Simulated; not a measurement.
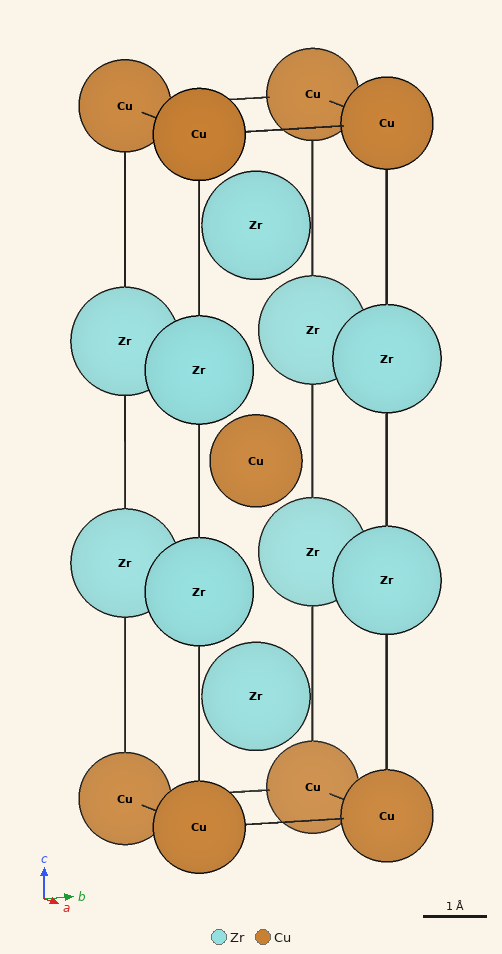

Spheres-only representation of a periodic structure, projected slightly off an axis. One conventional unit cell is framed, with atoms on its boundary repeated.

Cell constants: a = 3.220 Å, b = 3.220 Å, c = 11.183 Å, α = 90.00°, β = 90.00°, γ = 90.00°.

Q: Formula?

A: Zr2Cu. The cell holds 4 Zr, 2 Cu, counting shared atoms by their share.

Q: Lattice type?

A: Body-centred tetragonal.

Q: State the space group and its number.

A: I4/mmm (No. 139), with Zr on 4e and Cu on 2a.

Its origin is a structure as deposited in the Crystallography Open Database. Earlier steps of the study may have refined or changed the cell and positions. It went into a calculation with the program.

At this level of theory the cell isn't at rest (force components up to 1.0 eV/Å), so its distances can differ from those at equilibrium, the more so the softer the solid.

Time and hardware: the PBEsol single point behind this (3 atoms in its input) took 2.7 s (wall time) on one thread (processor not recorded). The program was a development build.
